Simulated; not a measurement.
**Field-gradient calculation of SiO₂ (part 2 of 2)**

The same run, continued: SiO₂ (P-4m2, 15 atoms in the cell); DFT, r2SCAN, plane-wave PAW, default files, scalar-relativistic, no spin polarisation; cutoff 500 eV, 4×4×4 k-mesh, Fermi–Dirac smearing of 0.02 eV. The structure derives from a Materials Project entry. It belongs to a series of runs on one base structure; here: functional r2SCAN.

Geometry of the input (Å; fractional positions):
```
6.9114  0.0000  0.0000
0.0000  6.9114  0.0000
0.0000  0.0000  6.4185
Si 0.2696  0.0000  0.1194
Si 0.0000  0.7304  0.8806
Si 0.0000  0.2696  0.8806
Si 0.7304  0.0000  0.1194
Si 0.0000  0.0000  0.5000
O  0.1917  0.0000  0.3564
O  0.0000  0.8083  0.6436
O  0.0000  0.1917  0.6436
O  0.8083  0.0000  0.3564
O  0.1911  0.1911  0.0000
O  0.1911  0.8089  0.0000
O  0.8089  0.1911  0.0000
O  0.8089  0.8089  0.0000
O  0.5000  0.0000  0.1205
O  0.0000  0.5000  0.8795
```

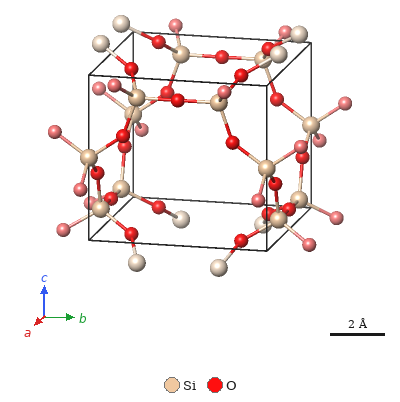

Fig. 1: The structure as given in the input (ball-and-stick view of the cell of the calculation, seen slightly off an axis; neighbours outside the cell are drawn fainter).

Output, continued:
```
--- Per-component energies (eV) ---
  E_band       = -720.885535
  E_kinetic    = 2026.192683
  E_local      = -8815.843036  (includes V_loc(G=0)·N_el)
  E_nonlocal   = 589.924828
  E_hartree    = 3558.638691
  E_xc         = -1000.024612
  E_vxc        = -1324.590660  (∫ρ·V_xc dr)
  E_paw        = -4209.648955  (= ΣΔE_a)
  E_vpaw       = -397.966834  (= ΣTr[D̂ρ^β])
  E_aug_tail   = 0.010559  (compensation charges beyond the density's cutoff)
  E_vtau       = 84.106493  (kinetic-family band-sum trace: ∫τ·v_τ [+ j·A + Jᵃ·Aᵃ] dr)
  E_ewald      = -1048.488605
  E_core_change = -0.701574  (= ΣΔE_core)
  E_smearing   = -0.000000  (= −TS)
  E_closure    = 0.000000  (closes the sum)
  Σ components = -8899.940022   (vs F -8899.940022, Δ=0.00e0)
--- Forces (eV/Å), atoms counted from 1 ---
  atom   1  Si    -0.09966593     0.00000000    -0.02322915
  atom   2  Si     0.00000000     0.09966593     0.02322915
  atom   3  Si    -0.00000000    -0.09966593     0.02322915
  atom   4  Si     0.09966593     0.00000000    -0.02322915
  atom   5  Si     0.00000000     0.00000000     0.00000000
  atom   6  O      0.01440181     0.00000000     0.00702030
  atom   7  O      0.00000000    -0.01440181    -0.00702030
  atom   8  O      0.00000000     0.01440181    -0.00702030
  atom   9  O     -0.01440181     0.00000000     0.00702030
  atom  10  O      0.01530239     0.01530239     0.00000000
  atom  11  O      0.01530239    -0.01530239     0.00000000
  atom  12  O     -0.01530239     0.01530239     0.00000000
  atom  13  O     -0.01530239    -0.01530239    -0.00000000
  atom  14  O     -0.00000000     0.00000000     0.00320287
  atom  15  O      0.00000000     0.00000000    -0.00320287
  max |Σ_I F_I| component: 1.21e-17 eV/Å
--- Stress (GPa, compression-positive) ---
        0.064959       0.000000       0.000000
        0.000000       0.064959       0.000000
        0.000000       0.000000       0.023062
  P = ⅓ Tr σ = 0.0510 GPa (0.510 kbar)
--- PAW observables at the nuclei: V_zz in 10²¹ V/m², potentials from the cell's mean, atoms counted from 1 ---
  atom   1  Si V_zz =    -0.698561   η = 0.9651   by run symmetry: allowed
            electrostatic potential = -1349.895604 V   contact ρ = 12779.500781 e/Å³
  atom   2  Si V_zz =    -0.698561   η = 0.9651   by run symmetry: allowed
            electrostatic potential = -1349.895604 V   contact ρ = 12779.500781 e/Å³
  atom   3  Si V_zz =    -0.698561   η = 0.9651   by run symmetry: allowed
            electrostatic potential = -1349.895604 V   contact ρ = 12779.500781 e/Å³
  atom   4  Si V_zz =    -0.698561   η = 0.9651   by run symmetry: allowed
            electrostatic potential = -1349.895604 V   contact ρ = 12779.500781 e/Å³
  atom   5  Si V_zz =    -1.098341   η = 0.0000   by run symmetry: allowed
            electrostatic potential = -1349.955585 V   contact ρ = 12779.640874 e/Å³
  atom   6  O  V_zz =    +9.213949   η = 0.2150   by run symmetry: allowed   C_q = -5.6990 MHz
            electrostatic potential = -615.119131 V   contact ρ = 2148.466875 e/Å³
  atom   7  O  V_zz =    +9.213949   η = 0.2150   by run symmetry: allowed   C_q = -5.6990 MHz
            electrostatic potential = -615.119131 V   contact ρ = 2148.466875 e/Å³
  atom   8  O  V_zz =    +9.213949   η = 0.2150   by run symmetry: allowed   C_q = -5.6990 MHz
            electrostatic potential = -615.119131 V   contact ρ = 2148.466875 e/Å³
  atom   9  O  V_zz =    +9.213949   η = 0.2150   by run symmetry: allowed   C_q = -5.6990 MHz
            electrostatic potential = -615.119131 V   contact ρ = 2148.466875 e/Å³
  atom  10  O  V_zz =    +8.985810   η = 0.2684   by run symmetry: allowed   C_q = -5.5579 MHz
            electrostatic potential = -615.112563 V   contact ρ = 2148.733665 e/Å³
  atom  11  O  V_zz =    +8.985810   η = 0.2684   by run symmetry: allowed   C_q = -5.5579 MHz
            electrostatic potential = -615.112563 V   contact ρ = 2148.733665 e/Å³
  atom  12  O  V_zz =    +8.985810   η = 0.2684   by run symmetry: allowed   C_q = -5.5579 MHz
            electrostatic potential = -615.112563 V   contact ρ = 2148.733665 e/Å³
  atom  13  O  V_zz =    +8.985810   η = 0.2684   by run symmetry: allowed   C_q = -5.5579 MHz
            electrostatic potential = -615.112563 V   contact ρ = 2148.733665 e/Å³
  atom  14  O  V_zz =   +10.277665   η = 0.0202   by run symmetry: allowed   C_q = -6.3570 MHz
            electrostatic potential = -614.954683 V   contact ρ = 2147.279799 e/Å³
  atom  15  O  V_zz =   +10.277665   η = 0.0202   by run symmetry: allowed   C_q = -6.3570 MHz
            electrostatic potential = -614.954683 V   contact ρ = 2147.279799 e/Å³
--- Band table (eV; the first three rows and the last of 18) ---
  k-point 0: bands = ["-22.2436", "-21.1779", "-21.0418", "-21.0049", "-21.0049", "-20.3470", "-20.2641", "-20.1207", "-20.1207", "-20.0822", "-10.1633", "-10.1633", "-9.7451", "-9.2566", "-7.2630", "-7.2630", "-7.0761", "-7.0737", "-7.0606", "-7.0606", "-5.8283", "-5.3873", "-4.3843", "-4.3843", "-4.2470", "-3.9358", "-3.8264", "-3.8264", "-3.7365", "-3.3915", "-3.3581", "-3.3321", "-3.3321", "-2.9228", "-2.9228", "-2.7950", "-2.6229", "-2.4476", "-2.4476", "-1.7426", "4.7180", "7.7874", "7.7917", "8.0248", "8.1626", "8.4394", "8.4394", "8.7373", "8.8487", "8.8581", "9.1402", "9.2147", "9.2147", "9.8565", "9.8565"]
  k-point 1: bands = ["-22.1715", "-21.4622", "-21.0014", "-21.0014", "-20.8570", "-20.3599", "-20.2135", "-20.1257", "-20.1257", "-20.0821", "-10.1428", "-10.1428", "-10.1326", "-8.7538", "-7.2495", "-7.2495", "-7.1423", "-7.0929", "-7.0885", "-7.0885", "-5.8771", "-5.2599", "-4.4764", "-4.4764", "-4.2576", "-4.0046", "-3.9056", "-3.8319", "-3.8319", "-3.4060", "-3.3170", "-3.3170", "-3.1264", "-2.9731", "-2.9731", "-2.7636", "-2.6216", "-2.2872", "-2.2872", "-1.9526", "5.0696", "7.1457", "7.7869", "8.1758", "8.2074", "8.4429", "8.4857", "8.4857", "8.9559", "8.9559", "9.0200", "9.0441", "9.6068", "9.6678", "9.6678"]
  k-point 2: bands = ["-22.0571", "-21.6804", "-20.9978", "-20.9978", "-20.7822", "-20.3672", "-20.1671", "-20.1307", "-20.1307", "-20.0821", "-10.3444", "-10.1220", "-10.1220", "-8.3957", "-7.2396", "-7.2294", "-7.2294", "-7.1236", "-7.1236", "-7.1094", "-5.9123", "-5.1229", "-4.5611", "-4.5611", "-4.2859", "-4.0765", "-4.0482", "-3.8354", "-3.8354", "-3.4529", "-3.3018", "-3.3018", "-3.0074", "-3.0074", "-2.7494", "-2.7384", "-2.6038", "-2.3162", "-2.1513", "-2.1513", "5.8271", "6.1725", "7.6943", "8.1112", "8.4032", "8.4032", "8.4985", "8.7471", "8.9592", "9.1187", "9.1187", "9.2300", "9.2336", "9.2336", "9.7065"]
  k-point 17: bands = ["-21.6452", "-21.5585", "-21.5585", "-21.5352", "-20.2643", "-20.2643", "-20.1598", "-20.1347", "-20.1347", "-20.0947", "-11.5148", "-9.1165", "-8.7609", "-8.5686", "-8.5686", "-7.4619", "-7.3000", "-7.3000", "-6.7966", "-6.6228", "-5.7044", "-4.9152", "-4.7312", "-4.7312", "-4.3496", "-4.1199", "-4.0682", "-3.8709", "-3.8709", "-3.5913", "-3.5913", "-3.3689", "-3.2909", "-3.0201", "-3.0201", "-2.7752", "-2.2447", "-2.0059", "-1.9055", "-1.9055", "7.3578", "7.3578", "7.3647", "7.3965", "7.5565", "7.5565", "7.6162", "7.9467", "8.3500", "8.8070", "8.8070", "9.1511", "9.1850", "10.6463", "10.8990"]
--- Löwdin populations: 15 sites ---
  site symbol       q [e]
     0     Si      2.1190
     1     Si      2.1190
     2     Si      2.1190
     3     Si      2.1190
     4     Si      2.1202
     5      O      6.8294
     6      O      6.8294
     7      O      6.8294
     8      O      6.8294
     9      O      6.8320
    10      O      6.8320
    11      O      6.8320
    12      O      6.8320
    13      O      6.8231
    14      O      6.8231
  spilling = 0.013906 (of n_electrons = 80.000000)
```

File populations.tsv:
```
# site	symbol	l	j	q
# orbitals = lowdin
# n_electrons = 80.000000
# spilling = 0.013906
0	Si	0_3S	-	0.658590
0	Si	1_3P	-	1.460381
1	Si	0_3S	-	0.658590
1	Si	1_3P	-	1.460381
2	Si	0_3S	-	0.658590
2	Si	1_3P	-	1.460381
3	Si	0_3S	-	0.658590
3	Si	1_3P	-	1.460381
4	Si	0_3S	-	0.659939
4	Si	1_3P	-	1.460218
5	O	0_2S	-	1.608382
5	O	1_2P	-	5.220973
6	O	0_2S	-	1.608382
6	O	1_2P	-	5.220973
7	O	0_2S	-	1.608382
7	O	1_2P	-	5.220973
8	O	0_2S	-	1.608382
8	O	1_2P	-	5.220973
9	O	0_2S	-	1.616749
9	O	1_2P	-	5.215203
10	O	0_2S	-	1.616749
10	O	1_2P	-	5.215203
11	O	0_2S	-	1.616749
11	O	1_2P	-	5.215203
12	O	0_2S	-	1.616749
12	O	1_2P	-	5.215203
13	O	0_2S	-	1.573601
13	O	1_2P	-	5.249525
14	O	0_2S	-	1.573601
14	O	1_2P	-	5.249525
```

File rho_z.tsv:
```
# z_ang	rho[e/angstrom^3]
# format = dft-planar-average/11
# lattice	6.911419940	0.000000000	0.000000000
# lattice	0.000000000	6.911419940	0.000000000
# lattice	0.000000000	0.000000000	6.418514380
# sites	15
# site	14	1.863542262	0.000000000	0.766174082
# site	14	0.000000000	5.047877678	5.652340298
# site	14	0.000000000	1.863542262	5.652340298
# site	14	5.047877678	0.000000000	0.766174082
# site	14	0.000000000	0.000000000	3.209257190
# site	8	1.324983824	0.000000000	2.287723096
# site	8	0.000000000	5.586436116	4.130791284
# site	8	0.000000000	1.324983824	4.130791284
# site	8	5.586436116	0.000000000	2.287723096
# site	8	1.320915210	1.320915210	0.000000000
# site	8	1.320915210	5.590504730	0.000000000
# site	8	5.590504730	1.320915210	0.000000000
# site	8	5.590504730	5.590504730	0.000000000
# site	8	3.455709970	0.000000000	0.773428159
# site	8	0.000000000	3.455709970	5.645086221
0.000000	6.928080e-1
0.133719	6.639761e-1
0.267438	5.861327e-1
0.401157	4.862295e-1
0.534876	3.963626e-1
0.668595	3.296734e-1
0.802314	2.776359e-1
0.936033	2.303163e-1
1.069752	1.846509e-1
1.203471	1.449922e-1
1.337190	1.192778e-1
1.470910	1.107643e-1
1.604629	1.183261e-1
1.738348	1.430077e-1
1.872067	1.862413e-1
2.005786	2.397320e-1
2.139505	2.866778e-1
2.273224	3.101059e-1
2.406943	2.997023e-1
2.540662	2.569543e-1
2.674381	1.967461e-1
2.808100	1.394839e-1
2.941819	9.874053e-2
3.075538	7.590191e-2
3.209257	6.847902e-2
3.342976	7.590191e-2
3.476695	9.874053e-2
3.610414	1.394839e-1
3.744133	1.967461e-1
3.877852	2.569543e-1
4.011571	2.997023e-1
4.145291	3.101059e-1
4.279010	2.866778e-1
4.412729	2.397320e-1
4.546448	1.862413e-1
4.680167	1.430077e-1
4.813886	1.183261e-1
4.947605	1.107643e-1
5.081324	1.192778e-1
5.215043	1.449922e-1
5.348762	1.846509e-1
5.482481	2.303163e-1
5.616200	2.776359e-1
5.749919	3.296734e-1
5.883638	3.963626e-1
6.017357	4.862295e-1
6.151076	5.861327e-1
6.284795	6.639761e-1
```

Key numbers:

```json
{"quantity": "outcome", "value": "converged"}
{"quantity": "space group (tolerance 0.01 Å)", "value": "P-4m2 (115)"}
{"quantity": "electrons treated", "value": "80"}
{"quantity": "free energy", "value": "−8899.9400 eV"}
{"quantity": "Fermi energy", "value": "1.530 eV"}
{"quantity": "gap on the k-point mesh", "value": "6.41 eV"}
{"quantity": "pressure", "value": "0.05 GPa"}
{"quantity": "field gradient V_zz (10²¹ V/m²)", "value": "Si −0.70, Si −0.70, Si −0.70, Si −0.70, Si −1.10, O 9.21, O 9.21, O 9.21 (the first 8 of 15 sites)"}
{"quantity": "largest force (length of the vector)", "value": "0.102 eV/Å"}
{"quantity": "hardware", "value": "1 thread of Intel Xeon @ 2.50GHz (Skylake/Cascade Lake), 176 GiB of memory available, shared host"}
{"quantity": "wall time", "value": "70 s"}
{"quantity": "peak memory", "value": "1.2 GiB"}
```

Warnings of the run: the exchange-correlation potential is rough where the density is thin.
